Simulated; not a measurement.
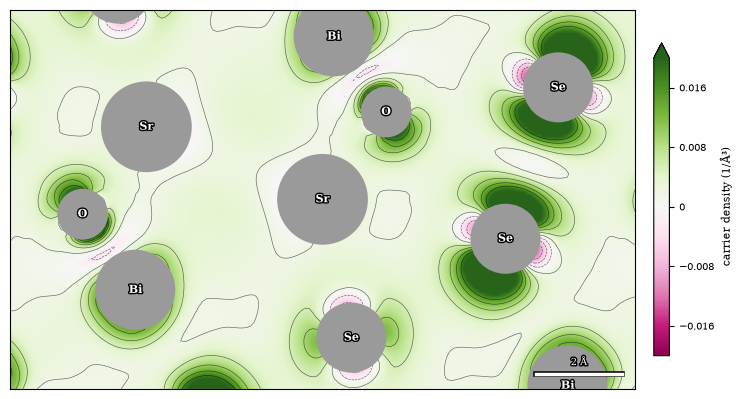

Figure. Sr2Bi2Se3O2. Where the hole sits when 0.5 electron is taken from the 9-atom cell of the calculation (uniform compensating background, atoms fixed); the change of density for each carrier, counted positive where the carrier is: a map on the (010) plane of the conventional cell, with grey discs over the atomic cores. Cores are masked to 1.0 Å (Sr), 0.9 Å (Bi), 0.8 Å (Se) and 0.6 Å (O).

Space group C2/m. The cell comes from a database of computed structures, not from a measurement.

All numbers below come from DFT PBE, scalar-relativistic, plane waves, PAW.

In a PAW calculation such maps are meaningful between the atoms, not at the nuclei.

Q: On which atoms does the carrier sit?

A: Summed over atomic cells sized by the Bader volumes, the hole divides as Se about 60 %, Bi about 20 %, O about 10 % and Sr about 10 %; the most favoured element is Se, which fills 45 % of the volume.
Over the whole cell, outside the cores, it is densest at the edge of the masked core of Se.
The counter-flow of charge adds up to under 0.1 e for each carrier.
These are shares of the net change, screening included; the states that take the carrier can be more concentrated.

Of two timed runs behind this (inputs of 9 atoms), the shorter took 1.9 min of wall time and the longer 2.2 min, on 2 threads of Arm Neoverse N1. Launch command: `dft run input.yaml --threads 2 --pin off --max-ram 4096MiB --backend cpu --events-out ev --progress --plain --runs-dir out`. The hosts were shared, and the program was a development build.
